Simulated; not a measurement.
## Single-point calculation, with input and output: HfS₂ (part 3 of 3)

HfS₂ (slab, 6 atoms in the cell); DFT, PBEsol, plane waves, PAW, spin-polarised; cutoff 420 eV, 9×9×1 k-mesh, Gaussian smearing of 0.05 eV, collinear spins. The structure derives from a Materials Project entry. Some settings of this run were made unusual or wrong on purpose.

Geometry of the input (Å; fractional positions):
```
3.5923  0.0000  0.0000
-1.7961  3.1110  0.0000
0.0000  0.0000  23.8457
S  0.6667  0.3333  0.3145
Hf 0.0000  0.0000  0.3753
S  0.3333  0.6667  0.4361
S  0.6667  0.3333  0.5639
Hf 0.0000  0.0000  0.6247
S  0.3333  0.6667  0.6855
```

**The program's output, continued**
```
SCF iter  37: F=—  HF=-34745.112211 eV  |F-HF|=—  |Δ(HF+E_count)|=   2.11e-7  Δρ=2.40e-6 (↑2.40e-6 ↓2.07e-6)  dr2=1.58e-7  dr2_m=5.26e-10  M=0.000 μB ∫|m|=0.000 μB  ethr=9.05e-10  p=-0.000 e·Å  D=-1.43e-5 V/Å  ΔV_dip=0.00 eV  dr2_dipole=1.31e-8  V_vac-E_F(+/−)=5.75/5.75 eV  ⟨swp⟩=1.7  Hψ=3201  notcnv=0
SCF iter  38: F=-34745.112211 eV  HF=-34745.112211 eV  |F-HF|=1.99e-8  |Δ(HF+E_count)|=   6.21e-8  Δρ=7.55e-7 (↑7.55e-7 ↓6.89e-7)  dr2=1.56e-8  dr2_m=6.15e-11  M=0.000 μB ∫|m|=0.000 μB  ethr=1.32e-10  p=0.000 e·Å  D=4.74e-6 V/Å  ΔV_dip=-0.00 eV  dr2_dipole=1.75e-9  V_vac-E_F(+/−)=5.75/5.75 eV  ⟨swp⟩=3.8  Hψ=4665  notcnv=0
SCF iter  39: F=-34745.112211 eV  HF=-34745.112211 eV  |F-HF|=1.98e-8  |Δ(HF+E_count)|=  7.28e-12  Δρ=7.53e-7 (↑7.53e-7 ↓6.87e-7)  dr2=1.56e-8  dr2_m=6.14e-11  M=0.000 μB ∫|m|=0.000 μB  ethr=2.06e-11  p=0.000 e·Å  D=4.74e-6 V/Å  ΔV_dip=-0.00 eV  dr2_dipole=1.74e-9  V_vac-E_F(+/−)=5.75/5.75 eV  ⟨swp⟩=2.7  Hψ=4453  notcnv=0
SCF 1 converged in 39 iterations: F = -34745.112211 eV  dr2 = 1.56e-8
  greatest PAW one-centre occupation: 0.998 electrons in one spin orbital (limit 2), on the Hf atom at site 4 (counted from 0), in its partial waves of l = 3
```

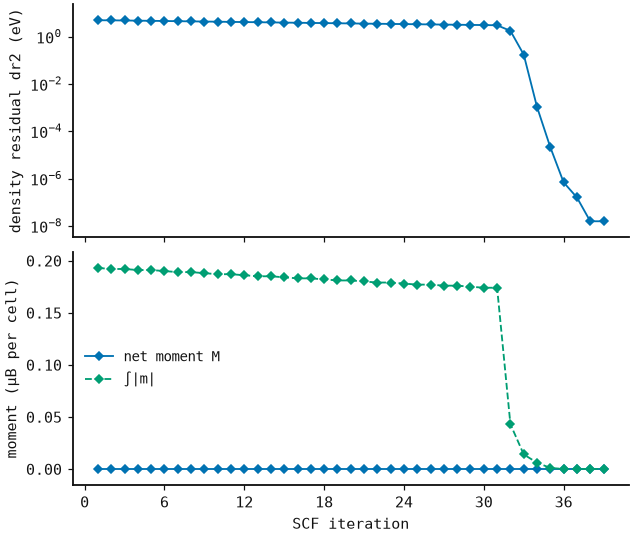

Convergence of the self-consistent field: density residual dr2 and magnetic moment against the SCF iteration. The residual lingers near 4 from about step 1 to 32 before it falls again. The net moment stays at 0.0 μB per cell, and ∫|m| falls to zero.

```
the search or the solves at the SCF's close seem to have found levels that the self-consistency loop had missed (the run counts 1). By its estimate they hold under 1e-12 electrons; where the run keeps them, the occupations were computed again with them
WARN: the starting moments were not kept: the SCF closed with an absolute magnetisation of 1.1e-5 μB, where they sum to 2 μB in size (2 sites). That is at most 0.1 of that sum. Measured as dr2_m measures the in/out step, that magnetisation stands 6.9e-12 eV from none, at or under the dr2_threshold of 1.0e-7 eV: it is no larger than a step whose dr2_m would equal this threshold. The system may hold no moment; this SCF shows only that its start led to no more than that. To try another start: raise the starting moments (crystal.atoms[].spin, magnetization.per_species, magnetization.initial_magnetization, or on a non-collinear deck that types none of these the spinor_matrix: blocks that start its atoms; where the total moment is fixed, keep their sum and leave initial_magnetization as it is; typed ones take the place of any that the run laid by itself, positive ones on a crystal's lanthanoids without a Hubbard term where scf.initial_density.shell_occupations: [] is typed) or, if the notice of its spin-set hold's release reads "site moments contracting" or "site moments show no strong build", lengthen the hold (scf.mixing.spin_hold: { on: { confirm: 4 } }). Each may lead to a state that holds a moment. A second SCF, from the converged charge density, with the starting moments and any scf.initial_density.shell_occupations laid on it anew, would have followed, and was not run: the deck does not ask for one (magnetization.retry_lost_moments is false, the default). To let it run, set magnetization.retry_lost_moments: true and run the deck again, where that key's refused combinations let it; where memory then withholds it, that run's warning says so.
SCF converged after 39 iterations
Magnetization: 0.0000 μB (38.0000 up, 38.0000 down)
Absolute magnetization: 0.0000 μB (∫|ρ↑−ρ↓|, with the PAW one-centre terms)
Spin contamination: 0.0000 ħ² per cell (⟨S²⟩ above its minimum at these occupations)
Per-site moments (μB) at R_I (Å): [(1.49872727110026e-6, 1.0438022561758367), (-7.314490794173627e-7, 1.0438022561758367), (5.902900725246291e-7, 1.0438022561758367), (6.036053911777384e-7, 1.0438022561758367), (-8.083508326832052e-7, 1.0438022561758367), (1.7362997812645626e-6, 1.0438022561758367)]
Free energy (F): -34745.112211 eV
Harris-Foulkes:  -34745.112211 eV  (|F-HF|=1.98e-8)
Internal energy: -34745.112211 eV  (E = F + TS)
E sigma→0 (E₀):  -34745.112211 eV
Fermi energy:    1.872482 eV
Dipole field:    D = -0.000044 V/Å  (p = -0.000065 e·Å, saw-weighted, corrected)
Work function:   Φ+ = 5.7546 eV   Φ− = 5.7536 eV
Levels:          The Fermi level and band energies are counted from a zero that moves with the ramp; work functions are not
--- Per-component energies (eV) ---
  E_band       = -995.799459
  E_kinetic    = 1269.935714
  E_local      = -71674.046244  (includes V_loc(G=0)·N_el)
  E_nonlocal   = -2361.551642
  E_hartree    = 34913.754475
  E_xc         = -979.350072
  E_vxc        = -880.603876  (∫ρ·V_xc dr)
  E_paw        = -15949.878339  (= ΣΔE_a)
  E_vpaw       = 2822.984243  (= ΣTr[D̂ρ^β])
  E_aug_tail   = 0.000004  (compensation charges beyond the density's cutoff)
  E_efield     = 0.000000  (sawtooth field / dipole correction)
  E_vefield    = 0.000000  (∫n·V_field dr)
  E_ewald      = 20033.273913
  E_core_change = 2.749980  (= ΣΔE_core)
  E_smearing   = -0.000000  (= −TS)
  E_closure    = 0.000000  (closes the sum)
  Σ components = -34745.112211   (vs F -34745.112211, Δ=0.00e0)
--- Forces (eV/Å), atoms counted from 1 ---
  atom   1  S      0.00000000     0.00000000     0.01936554
  atom   2  Hf     0.00000000     0.00000000    -0.01274361
  atom   3  S      0.00000000     0.00000000    -0.00634337
  atom   4  S      0.00000000     0.00000000     0.00639942
  atom   5  Hf     0.00000000     0.00000000     0.01267348
  atom   6  S      0.00000000     0.00000000    -0.01932075
  max |Σ_I F_I| component: 3.07e-5 eV/Å
--- Stress (GPa, compression-positive) ---
        0.041844       0.000000      -0.000000
        0.000000       0.041844       0.000000
       -0.000000       0.000000      -0.045669
  P = ⅓ Tr σ = 0.0127 GPa (0.127 kbar)
--- Band table (eV; the first three rows and the last of 24) ---
  k-point 0 ↑: bands = ["-60.5009", "-60.5009", "-29.2083", "-29.2082", "-29.0875", "-29.0875", "-29.0874", "-29.0874", "-11.7428", "-11.6293", "-10.7393", "-10.6868", "-10.4655", "-10.4655", "-10.4457", "-10.4457", "-10.4456", "-10.4456", "-10.4350", "-10.4350", "-10.4349", "-10.4349", "-10.4239", "-10.4238", "-10.0229", "-9.8878", "-3.2541", "-2.7005", "-1.3829", "-1.3829", "-1.3650", "-1.3650", "-0.0611", "0.8385", "1.2971", "1.2971", "1.3581", "1.3581", "3.2888", "3.2888", "3.3085", "3.3085", "3.9548", "4.1468", "6.7054", "6.9361", "6.9361"]
  k-point 1 ↑: bands = ["-60.5000", "-60.5000", "-29.2032", "-29.2030", "-29.1140", "-29.1139", "-29.0934", "-29.0933", "-11.5987", "-11.4866", "-10.7238", "-10.6748", "-10.4641", "-10.4640", "-10.4439", "-10.4438", "-10.4397", "-10.4389", "-10.4362", "-10.4361", "-10.4354", "-10.4353", "-10.4269", "-10.4269", "-10.0372", "-9.9128", "-3.0864", "-2.5583", "-1.7463", "-1.6111", "-1.3103", "-1.2851", "0.2963", "0.4046", "0.5108", "0.9387", "1.0129", "1.0154", "3.2811", "3.3009", "3.7324", "3.7483", "4.2132", "4.4861", "6.3588", "6.4745", "6.8578"]
  k-point 2 ↑: bands = ["-60.4977", "-60.4977", "-29.1909", "-29.1908", "-29.1794", "-29.1793", "-29.1083", "-29.1083", "-11.2260", "-11.1236", "-10.6794", "-10.6403", "-10.4605", "-10.4604", "-10.4411", "-10.4409", "-10.4395", "-10.4394", "-10.4375", "-10.4374", "-10.4331", "-10.4330", "-10.4102", "-10.4041", "-10.0735", "-9.9758", "-2.7134", "-2.3066", "-2.1677", "-1.8842", "-1.1716", "-1.1285", "-1.0155", "-0.8583", "0.4288", "0.5180", "0.6098", "0.9638", "2.9352", "2.9737", "4.4628", "4.4876", "4.7099", "4.9952", "6.2220", "6.4796", "6.8873"]
  k-point 11 ↓: bands = ["-60.4923", "-60.4922", "-29.2407", "-29.2406", "-29.2406", "-29.2405", "-29.1584", "-29.1583", "-10.5755", "-10.5755", "-10.5681", "-10.5680", "-10.4532", "-10.4531", "-10.4517", "-10.4516", "-10.4438", "-10.4438", "-10.4437", "-10.4437", "-10.4286", "-10.4285", "-10.0025", "-10.0025", "-9.9799", "-9.9798", "-2.6388", "-2.4883", "-2.3602", "-2.3602", "-2.2486", "-2.2485", "-0.7301", "-0.7301", "-0.7043", "-0.5681", "-0.5681", "-0.4433", "4.0328", "4.1257", "4.7893", "4.7893", "5.0001", "5.0001", "7.1621", "7.1622", "7.4831"]
```

**What the run reported**

- outcome: converged
- electrons treated: 76
- free energy: −34745.1122 eV
- Fermi energy: 1.872 eV
- gap on the k-point mesh: 1.03 eV
- net moment of the cell: 0.00 μB
- integrated absolute moment: 0.00 μB
- largest force (length of the vector): 0.019 eV/Å
- wall time: 3.1 min
- peak memory: 0.85 GiB

**Notes**

A setting was made wrong on purpose: mixing far too weak (`scf.mixing`). It hardly changed the energy here: the run converged to that of the sound run within 1 meV per atom. The program warns: starting moments were lost or changed; no lower state was ruled out.

Hardware used for the timed run behind this: one thread of Arm Neoverse V2. The host was shared with other jobs. The program was a development build.
